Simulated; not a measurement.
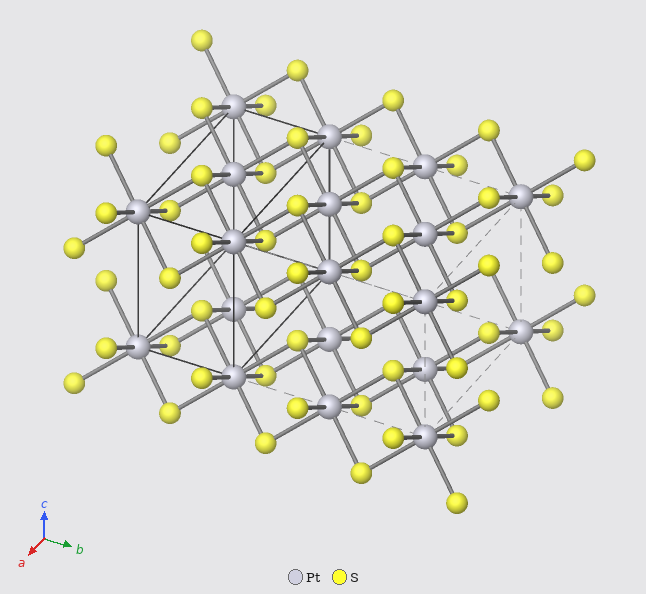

An orthographic ball-and-stick view of the structure, along [111]. The drawing covers 1×3×1 cells, and the solid lines enclose one conventional unit cell. Some atoms of the next cells are drawn as well.

Lattice parameters: a = 6.14 Å, b = 3.28 Å, c = 5.04 Å, α = 90.00°, β = 90.00°, γ = 90.00°.

The composition is PtS2.

> What are the crystal system and the lattice centring?

Base-centred monoclinic.

> How many neighbours does Pt have, and of what kind?

Each Pt has six S in an octahedral arrangement at about 2.3 to 2.4 Å.

> Give the coordination environment of S.

Each S has three Pt in a trigonal pyramidal arrangement at about 2.3 to 2.4 Å.

> How do the bonded atoms link up through the crystal?

The contacts within bonding distance build PtS2 layers parallel to (001).

Its origin is a structure as deposited in the Crystallography Open Database. The cell was then strained or its atoms displaced on purpose. It went into a calculation with the program.

At this level of theory the run's own cell isn't at rest (compressed, at 12 GPa and forces up to 0.8 eV/Å), so its distances can differ from those at equilibrium, the more so the softer the solid.

Cost: the PBEsol single point behind this (3 atoms in its input) took 15 s on one thread of Arm Neoverse V1, with a peak memory of 0.49 GiB. The command was `dft run input.yaml --threads 1 --pin off --max-ram 2560MiB --backend cpu --events-out ev --progress --plain --runs-dir out`. The host was shared with other jobs. The program was a development build.
